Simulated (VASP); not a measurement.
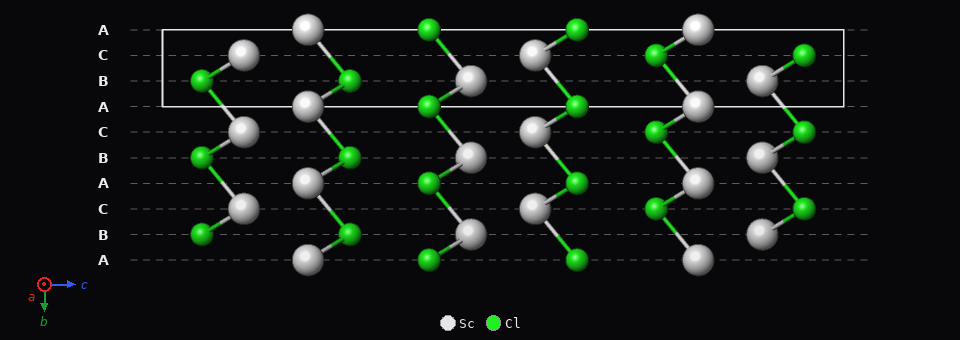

The picture looks along a close-packed row of the hexagonal mesh; c points to the right. The dashed lines mark the three columns A (0, 0), B (1/3, 2/3) and C (2/3, 1/3). The sequence starts with the first layer at or above the cell's origin.

System ScCl; source of the atomic positions: an entry of the Crystallography Open Database, as set up for an electronic-structure calculation.

### Give the sequence of layers in one repeat, with element and column.

Cl(B) – Sc(C) – Sc(A) – Cl(B) – Cl(A) – Sc(B) – Sc(C) – Cl(A) – Cl(C) – Sc(A) – Sc(B) – Cl(C) (twelve layers in 26.71 Å).

Heights of the layers:

| layer | atoms (column) | height (Å) | to next (Å) |
| --- | --- | --- | --- |
| 1 | Cl(B) | 1.55 | 1.64 |
| 2 | Sc(C) | 3.20 | 2.51 |
| 3 | Sc(A) | 5.71 | 1.64 |
| 4 | Cl(B) | 7.35 | 3.10 |
| 5 | Cl(A) | 10.45 | 1.64 |
| 6 | Sc(B) | 12.10 | 2.51 |
| 7 | Sc(C) | 14.61 | 1.64 |
| 8 | Cl(A) | 16.26 | 3.10 |
| 9 | Cl(C) | 19.36 | 1.64 |
| 10 | Sc(A) | 21.00 | 2.51 |
| 11 | Sc(B) | 23.51 | 1.64 |
| 12 | Cl(C) | 25.16 | 3.10 |

Run time: the PBE single point behind this (4 atoms in its input) took 31 min (wall time) on one MPI rank of AMD EPYC 7R43 (Zen 3). Launch command: `mpirun -np 1 vasp_std > vasp.out`. The host was shared with other jobs, which can slow a run.
